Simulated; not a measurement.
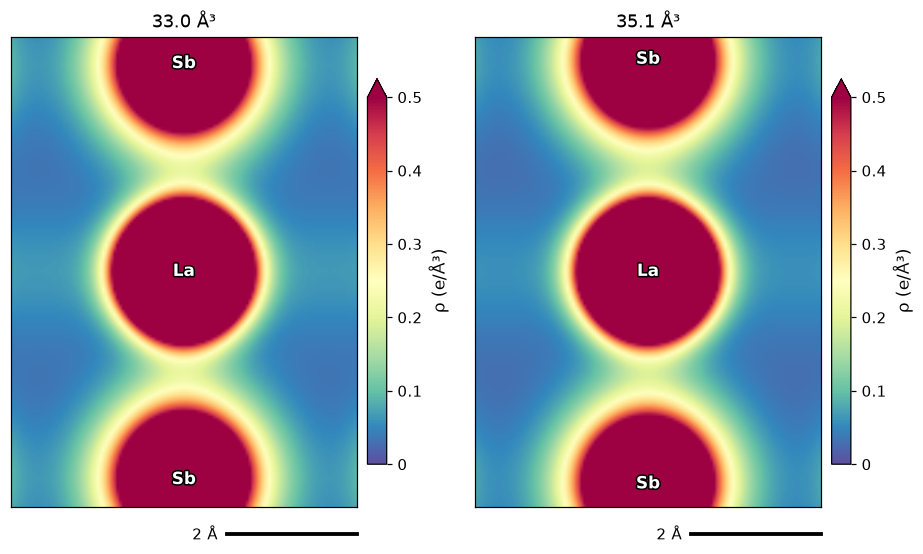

LaSb. The valence charge density (pseudo) of cells scaled evenly to different volumes (given per atom above each panel), on the (11̄0) plane of each (indices in the axes of the cell below), at one length scale and on one colour scale.

Computed with DFT PBE, scalar-relativistic, plane waves, PAW.

The largest cell:

```xyz
2
Lattice="0.0000 3.2755 3.2755 3.2755 0.0000 3.2755 3.2755 3.2755 0.0000" Properties=species:S:1:pos:R:3 pbc="T T T"
La    0.0000    0.0000    0.0000
Sb    3.2755    3.2755    3.2755
```

| volume (Å³/atom) | La–Sb contact in the plane (Å) | ρ at its midpoint (e/Å³) | pressure (GPa) | 
| --- | --- | --- | --- |
| 33.03 | 3.209 | 0.213 | 3.6 | 
| 34.17 | 3.245 | ? | ? | 
| 35.14 | 3.275 | 0.195 | 0.0 | 

Q: What values belong in the row with question marks?

A: Over the known rows ln ρ falls by 1.34 per Å of La–Sb distance (the line through the two), which gives 0.203 e/Å³ at 3.245 Å; the calculation gives 0.203 e/Å³. For the pressure, a straight line in volume between the neighbouring rows gives 1.7 GPa; the calculation gives 1.5.

Time and hardware: 3 timed runs behind this (PBE single point; inputs of 2 atoms) took 7.5 to 15 s of wall time each, on one thread of Intel Xeon 6975P-C (Granite Rapids), where recorded. Some hosts were shared, so the times are rough. The program was a development build.
